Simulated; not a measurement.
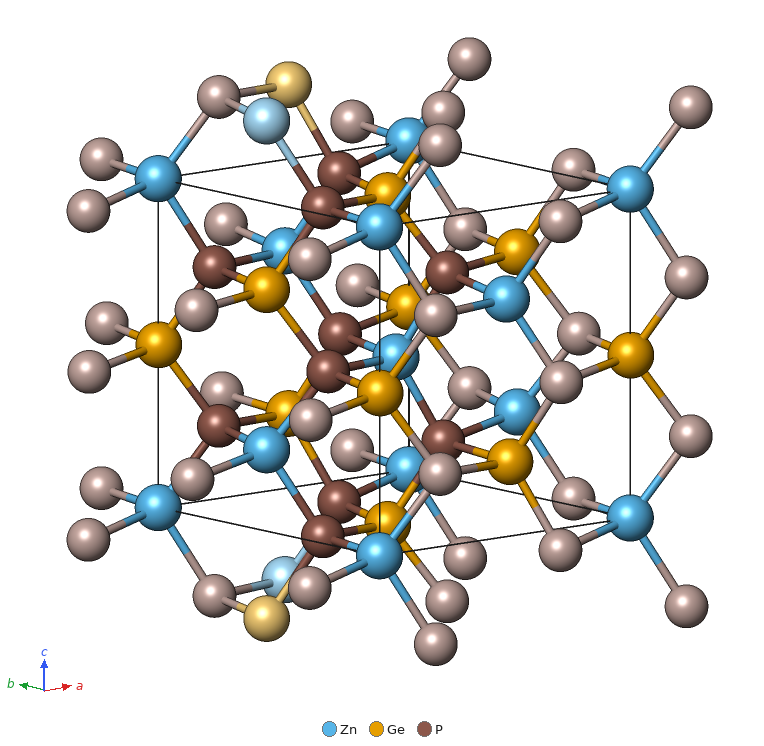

The crystal in a ball-and-stick representation, seen from a general direction. The parallelepiped is the unit cell. Bonds that leave the box are completed with the atoms at their other ends, in fainter colours. Cell: a = 6.644 Å, b = 6.644 Å, c = 7.747 Å, α = 90.00°, β = 90.00°, γ = 108.67°.

Its composition is ZnGeP$_{2}$. No point symmetry survives, so the space group is P1. It is a distorted form of a body-centred tetragonal structure, space group I-42d (No. 122) within 0.45 Å: chalcopyrite. One cell contains 4 Zn, 4 Ge, 8 P, 16 atoms in all. The neighbours of Zn are four P in a distorted tetrahedral arrangement at about 2.3 to 2.5 Å. Around each Ge lie four P in a distorted tetrahedral arrangement at about 2.2 to 2.5 Å. The P atoms are each bonded to two Zn and two Ge in a distorted tetrahedral arrangement (about 2.3 to 2.5 Å to Zn, 2.2 to 2.5 Å to Ge). The bonds build a three-dimensional framework.

The cell started as a structure as deposited in the Crystallography Open Database. The cell is a frame of a molecular-dynamics run on it. An electronic-structure calculation with the program was run on it.

At this level of theory the cell isn't at rest (forces up to 1.6 eV/Å), so its distances can differ from those at equilibrium, the more so the softer the solid.
